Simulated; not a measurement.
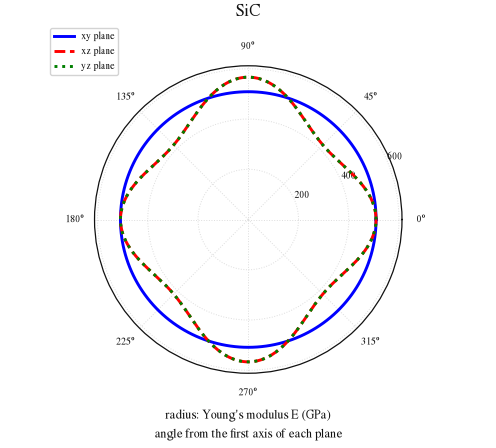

The plot gives the computed Young's modulus as a function of direction in the xy, xz and yz planes for SiC, space group P6_3mc (No. 186).

Starting cell:
```yaml
crystal:
  lattice:
    - [3.07600, 0.00000, 0.00000]
    - [-1.53800, 2.66389, 0.00000]
    - [0.00000, 0.00000, 5.04800]
  atoms:
    - { symbol: Si, position: [0.66667, 0.33333, 0.50000] }
    - { symbol: Si, position: [0.33333, 0.66667, 0.00000] }
    - { symbol: C, position: [0.66667, 0.33333, 0.88500] }
    - { symbol: C, position: [0.33333, 0.66667, 0.38500] }
```

How it was computed, with an electronic-structure code: plane-wave DFT, no spin polarisation; elastic constants in Voigt order on the axes of the given cell. Level: r2SCAN.

```tsv
setting	value
k mesh	8×8×5
occupations	fixed
potentials	built-in PAW
wave cutoff	500 eV
density cutoff	2000 eV
program settings	xc grid level 4, xc grid task forces
```

> Between which limits does E lie over all directions?

Over all directions E runs from 419 to 567 GPa, a ratio of 1.35.

> What is E along the Cartesian axes and along their diagonal?

E is 509 GPa along x, 509 GPa along y and 567 GPa along z, and 424 GPa along the body diagonal x + y + z.

Cost: the r2SCAN elastic-constant run behind this (4 atoms in its input) took 78 s of wall time on 2 threads of Arm Neoverse V2, with a peak memory of 0.47 GiB. The command was `dft run input.yaml --threads 2 --pin off --max-ram 5120MiB --backend cpu --events-out ev --progress --plain --runs-dir out`. The host was shared with other jobs. The program was a development build.
